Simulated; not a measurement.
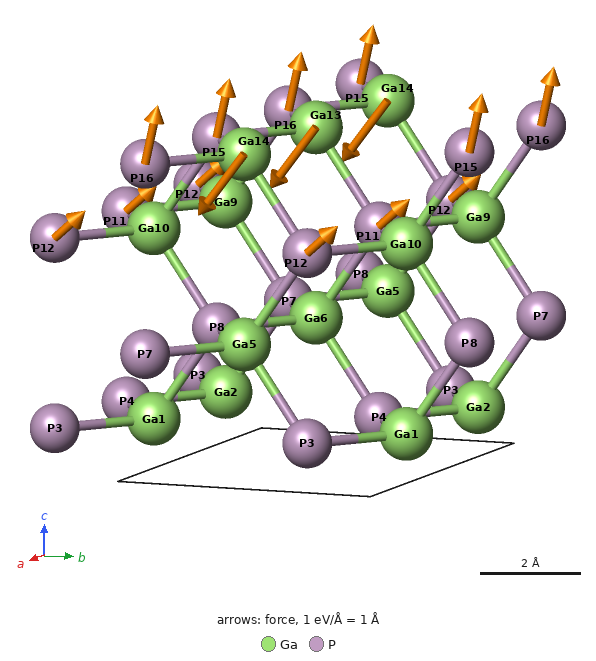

Starting geometry of a slab of composition GaP (cut from the F-43m phase) with the computed forces as orange arrows. Style: ball-and-stick. Shown: the cell of the calculation, outlined in the plane, without the vacuum (origin shifted), slightly off an axis.

Case: clean slab, lower planes held. The slab is the (1 1 0) face of GaP. 8 atoms are held fixed.

Theory: DFT PBE+D3(BJ), scalar-relativistic, plane waves, PAW.

Input file:
```yaml
crystal:
  lattice:
    - [7.701573418, 0.0, 0.0]
    - [0.0, 5.4458347897, 0.0]
    - [0.0, 0.0, 21.7761800635]
  atoms:
    - { symbol: Ga, position: [0.25, 0.5, 0.367373891] }
    - { symbol: Ga, position: [0.75, 0.5, 0.367373891] }
    - { symbol: P, position: [0.5, 0.25, 0.367373891] }
    - { symbol: P, position: [0.0, 0.25, 0.367373891] }
    - { symbol: Ga, position: [0.5, 0.0, 0.455791297] }
    - { symbol: Ga, position: [0.0, 0.0, 0.455791297] }
    - { symbol: P, position: [0.75, 0.75, 0.455791297] }
    - { symbol: P, position: [0.25, 0.75, 0.455791297] }
    - { symbol: Ga, position: [0.75, 0.5, 0.544208703] }
    - { symbol: Ga, position: [0.25, 0.5, 0.544208703] }
    - { symbol: P, position: [0.0, 0.25, 0.544208703] }
    - { symbol: P, position: [0.5, 0.25, 0.544208703] }
    - { symbol: Ga, position: [0.0, 0.0, 0.632626109] }
    - { symbol: Ga, position: [0.5, 0.0, 0.632626109] }
    - { symbol: P, position: [0.25, 0.75, 0.632626109] }
    - { symbol: P, position: [0.75, 0.75, 0.632626109] }
basis:
  ecutwfc: 420
kpoints:
  mp_grid: { grid: [2, 3, 1] }
hamiltonian:
  xc: pbe
  dispersion: d3bj
scf:
  occupations: { method: gaussian, width: 0.05 }
output:
  forces: true
  eigenvalues: true
  write_density: true
  write_potential: true
  elf: true
  volumetric_format: npy
relax:
  adjacent_minimum: "off"
  f_tol: 0.03
  max_steps: 70
  constraints: [{ sites: [0, 1, 2, 3, 4, 5, 6, 7] }]
efield:
  axis: 3
  dipole_correction: true
  ramp_width: 0.04
```

Launched with:
```bash
dft run input.yaml --threads 4 --pin off --max-ram 10240MiB --backend cpu --events-out ev --progress --plain --runs-dir out
```

Q: Is this structure relaxed? If not, where do the atoms go?

A: It isn't relaxed: the largest force vector, on Ga atoms, is 1.64 eV/Å. The final displacements follow the starting forces only in part (cosine between the two patterns 0.83). Over 4 accepted moves (5 points after the start) the energy falls by 1.141 eV per cell of the calculation. The largest force component left free by the constraints goes from 1.3 to 0.024 eV/Å. The line search rejected the trial step at point 3 of the run, counted from 0. The largest moves, 0.50 Å, are those of Ga13 and Ga14. Ga13 goes at 43° to the normal (−c side). Largest moves by element: Ga 0.50 Å, P 0.27 Å. The cell stays as it was. Near-neighbour distances that change, for instance: P7–Ga9 2.358 → 2.432 Å, P11–Ga13 2.358 → 2.314 Å, Ga13–P15 2.358 → 2.327 Å, Ga10–P15 2.358 → 2.376 Å. Among the angles between lasting bonds that change: Ga10–P15–Ga13 109.5° → 92.0°, P11–Ga13–P15 109.5° → 122.9°, Ga5–P12–Ga14 109.5° → 96.2°.

Run time: a run of the PBE+D3(BJ) relaxation behind this (16 atoms in its input) took 81 s of wall time on 4 threads of Intel Xeon Platinum 8259CL (Skylake/Cascade Lake), with a peak memory of 1.6 GiB. The host was shared with other jobs. The program was a development build.
